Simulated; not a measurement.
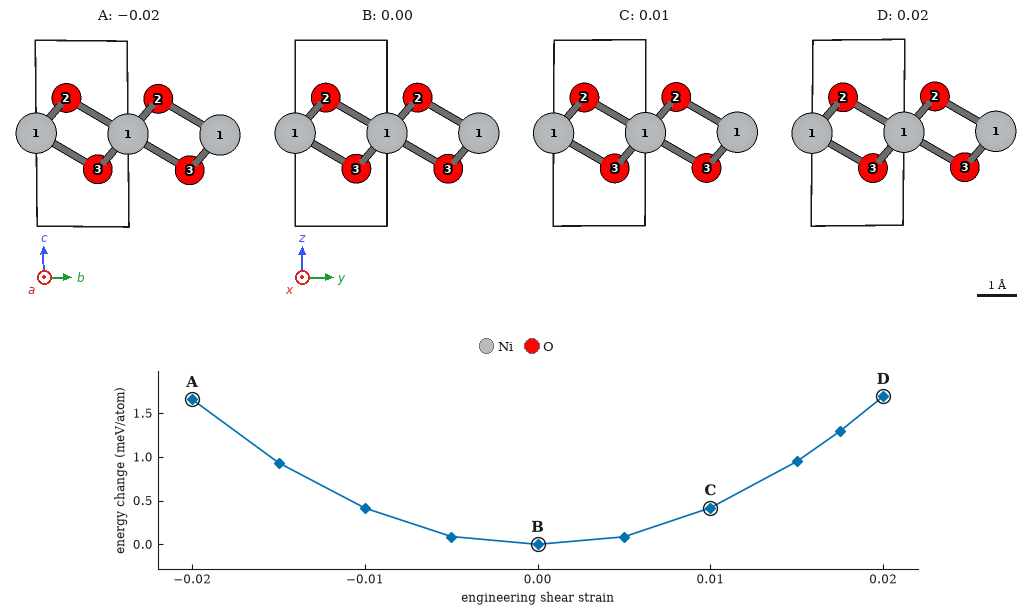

Energy scan for a crystal of NiO₂ (P-3m1), in which the cell is strained in shear in the yz plane, with the atoms kept at their fractional coordinates. x, y and z are the Cartesian axes of the input. The lettered frames are marked on the plot. Style: ball-and-stick. Shown: the cell of the calculation, repeated 2 × 2 × 1 with one cell outlined, along the a axis.

Computed with DFT PBEsol, scalar-relativistic, plane waves, PAW. Settings: plane-wave cutoff 420 eV; k-point mesh 12 × 12 × 6; occupations gaussian; smearing width 0.05 eV; no spin polarisation. Energies (free energies at the smearing named) are counted from the relaxed crystal.

### Read off the main features of the energy profile.

Of the computed points the lowest is at the strain 0.00, 0.00 meV/atom. The end points stand at 1.66 meV/atom (−0.02) and 1.69 meV/atom (0.02). The curvature at zero strain, (1/V) d²E/dε², is about 120 GPa; it is C₄₄ with clamped ions. The distortion takes the space group from P-3m1 to C2/m. At the strain −0.02 the cell of the drawing goes α 90.0° → 91.0°.

The computed points:

| engineering shear strain | energy change (meV/atom) |
| --- | --- |
| −0.0200 | 1.66 |
| −0.0150 | 0.93 |
| −0.0100 | 0.41 |
| −0.0050 | 0.09 |
| 0.0000 | 0.00 |
| 0.0050 | 0.09 |
| 0.0100 | 0.42 |
| 0.0150 | 0.95 |
| 0.0175 | 1.29 |
| 0.0200 | 1.69 |

Cost: 10 of the runs behind this (PBEsol single point; inputs of 3 atoms) needed 3 to 6 s of wall time each (median 4.4 s), on one thread of Intel Xeon 6975P-C (Granite Rapids). Launch command: `dft run input.yaml --threads 1 --pin off --max-ram 2560MiB --backend cpu --events-out ev --progress --plain --runs-dir out`. The hosts were shared, so the times are rough. The program was a development build.
